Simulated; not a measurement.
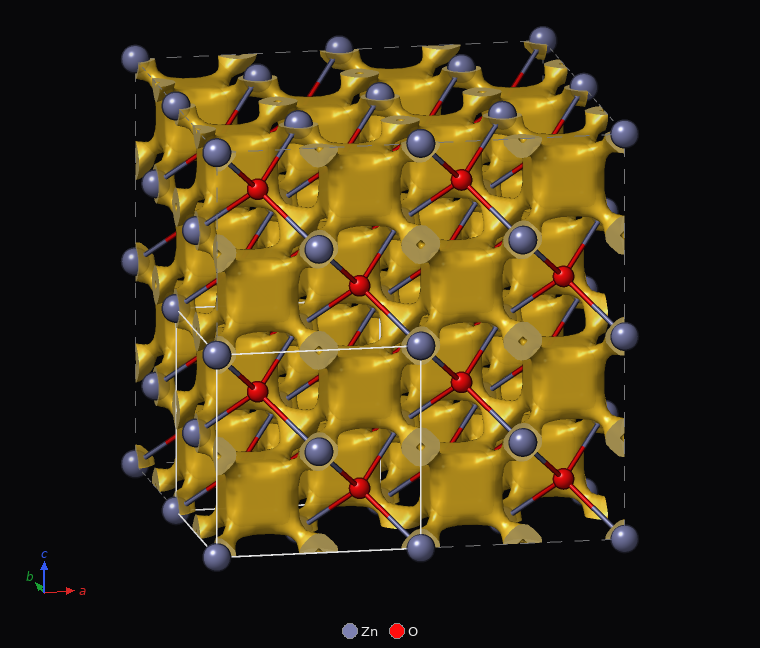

Bond-valence mismatch map for Zn2+ in ZnO (F-43m): the yellow surface encloses the points where |V − 2| < 0.1 v.u. (2×2×2 cells, view slightly off an axis). Pale faces close the region where the drawn box cuts it.

At each point the valence sum V of a Zn2+ ion is computed from the anions within 5 Å (s = exp((R0 − d)/b), R0 fitted to published crystal structures with b = 0.37 Å; R0: Zn2+–O 1.689 Å). The other Zn2+ ions are ignored. This is an empirical screen for pathways, not an energy calculation.

The cell is taken from coordinates from a relaxation with DFT, HSE06, plane waves, PAW.

```yaml
crystal:
  lattice:
    - [4.57005, 0.00000, 0.00000]
    - [0.00000, 4.57005, 0.00000]
    - [0.00000, 0.00000, 4.57005]
  atoms:
    - { symbol: Zn, position: [0.00000, 0.00000, 0.00000] }
    - { symbol: O, position: [0.25000, 0.25000, 0.75000] }
    - { symbol: Zn, position: [0.00000, 0.50000, 0.50000] }
    - { symbol: O, position: [0.25000, 0.75000, 0.25000] }
    - { symbol: Zn, position: [0.50000, 0.00000, 0.50000] }
    - { symbol: O, position: [0.75000, 0.25000, 0.25000] }
    - { symbol: Zn, position: [0.50000, 0.50000, 0.00000] }
    - { symbol: O, position: [0.75000, 0.75000, 0.75000] }
```

**What pathways for Zn2+ does the map suggest at this level (counting the regions that come within 0.6 Å of a Zn site)?**

The regions form a three-dimensional network.

**At which mismatch do paths open?**

Already below about 0.06 v.u. the regions form a three-dimensional network. These are grid estimates, good to about 0.1 v.u.

**What is the valence sum at the Zn sites themselves?**

1.87 v.u., against the formal 2.

Run time: the HSE06 relaxation behind this (2 atoms in its input) took 62 s (wall time) on 2 threads of Arm Neoverse V1. Launch command: `dft run input.yaml --threads 2 --pin off --max-ram 2211MiB --backend cpu --events-out ev --progress --plain --runs-dir out`. The host was shared, and the program was a development build.
